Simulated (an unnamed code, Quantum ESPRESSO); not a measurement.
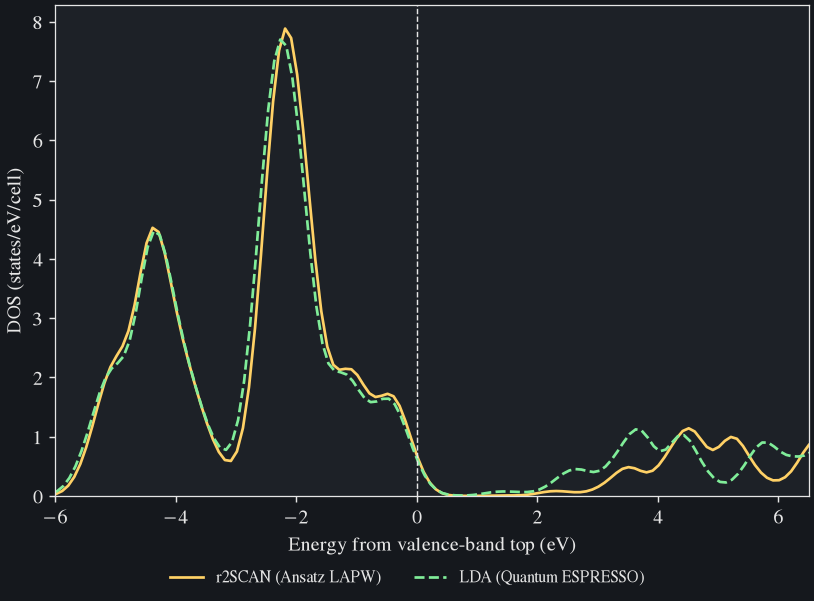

Total densities of states of rocksalt AgCl, space group Fm-3m (No. 225), 2 atoms in the primitive cell (cubic a = 5.470 Å), by two methods on the same cell. The DOS curves are built from the levels of the k mesh with Gaussians 0.55 eV wide, which also blur the band edges; ripples of that width can come from the mesh. Each is counted from its own valence-band top.

> How do the methods compare?

r2SCAN (unnamed-code LAPW) gives a gap of 1.48 eV and LDA (Quantum ESPRESSO) gives a gap of 0.52 eV.

Settings. r2SCAN (unnamed-code LAPW): all-electron LAPW, no spin polarisation, no spin-orbit coupling, 8×8×8 k mesh, Fermi-Dirac smearing of 0.05 eV (unnamed code). LDA (Quantum ESPRESSO): SG15 PBE 1.2, no spin polarisation, no spin-orbit coupling, 8×8×8 k mesh, 952 eV cutoff, Fermi-Dirac smearing of 0.05 eV (Quantum ESPRESSO 7.5).

Gaps are the smallest over all k points computed. The two runs differ in program as well. LDA, GGA and most meta-GGA functionals understate gaps. LDA (Quantum ESPRESSO): the potentials were made for another functional. LDA (Quantum ESPRESSO): this potential file gives levels or pressures that part from those of other sets.

Wall time with 2 atoms in the input: r2SCAN band structure in the unnamed code, 10 s on one thread of AMD EPYC 7R43 (Zen 3). Time covers all that its run computed. The hosts were shared, so the times are rough. The unnamed code was a development build.
